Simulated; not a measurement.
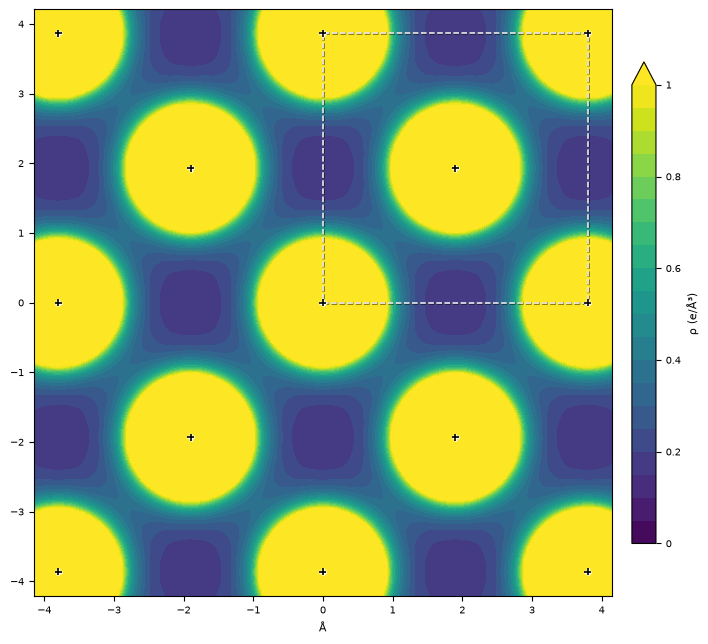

The valence charge density (pseudo) on a plane through atoms (crosses mark nuclei in the plane).

All numbers below come from DFT PBE, scalar-relativistic, plane waves, PAW.

Candidates:
A. Rh, a = 2.70 Å, b = 2.76 Å, c = 3.80 Å, α = 90.00°, β = 90.00°, γ = 90.00°. Space group Immm; a structure from a database of computed crystals, not necessarily the ambient phase; changed on purpose from its base cell (uniaxial strain along a, b, c and atoms relaxed: +2.0 %); computed pressure about −2 GPa in this cell; computed without spin polarisation.
B. Ge$_{2}$Sb$_{2}$Te$_{5}$, a = 4.26 Å, b = 4.26 Å, c = 18.07 Å, α = 90.00°, β = 90.00°, γ = 120.00°. Space group P-3m1; a cell that goes back to a database of computed crystals (as listed there, or changed since), not necessarily the ambient phase.
C. CsPbBr$_{3}$, a = 6.06 Å, b = 6.06 Å, c = 6.06 Å, α = 90.00°, β = 90.00°, γ = 90.00°. Space group Pm-3m; changed on purpose from its base cell (volume × 1.03).

### Which candidate gave the map?

Candidate A: Rh on the (110) plane of the conventional cell, which holds Rh. Rh–Rh (2.71 Å): ρ is about 0.36 e/Å³ halfway.

Wall-clock times: PBE single point (5 atoms), 2.6 s on one thread; PBE cell relaxation (2 runs, 2 to 9 atoms), 69 s to 3.8 min each on 1 to 4 threads. They ran on various AMD EPYC processors. This isn't a like-for-like benchmark. The hosts were shared with other jobs. The program was a development build.
